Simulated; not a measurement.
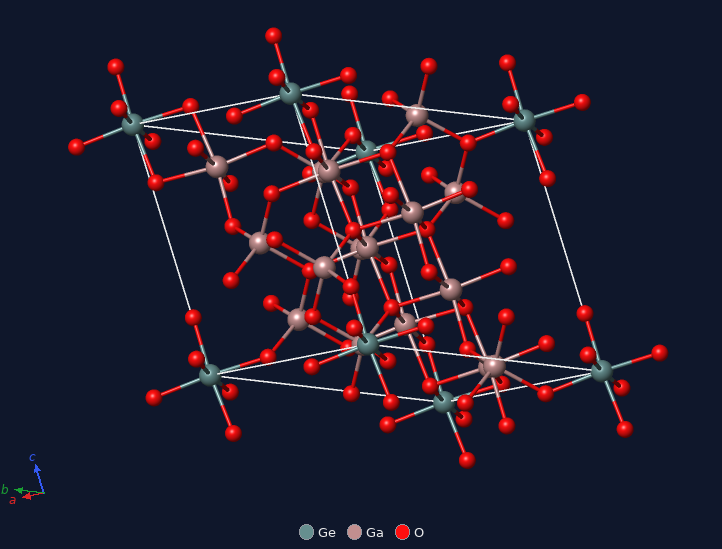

Shown here is a ball-and-stick view of the crystal, taken from a general direction. The wireframe shows the simulation cell. Some atoms of the next cells are drawn as well.

What can be read from this drawing?

The stoichiometry is Ga15GeO24. Apart from translations it has no symmetry (space group P1). The cell has 40 atoms, namely 15 Ga, 1 Ge, 24 O. Each Ge has six O in a distorted octahedral arrangement. The bonds build a three-dimensional framework.

The cell started as a structure listed in the Materials Project, repeated into a supercell with a point defect put in. The atoms were relaxed in a fixed cell with DFT PBEsol, scalar-relativistic, plane waves, PAW.

A run of the PBEsol relaxation behind this (40 atoms in its input) took 1.9 min of wall time on 8 threads of Arm Neoverse V2, with a peak memory of 3.6 GiB. The host was shared, so the time is rough. The program was a development build.
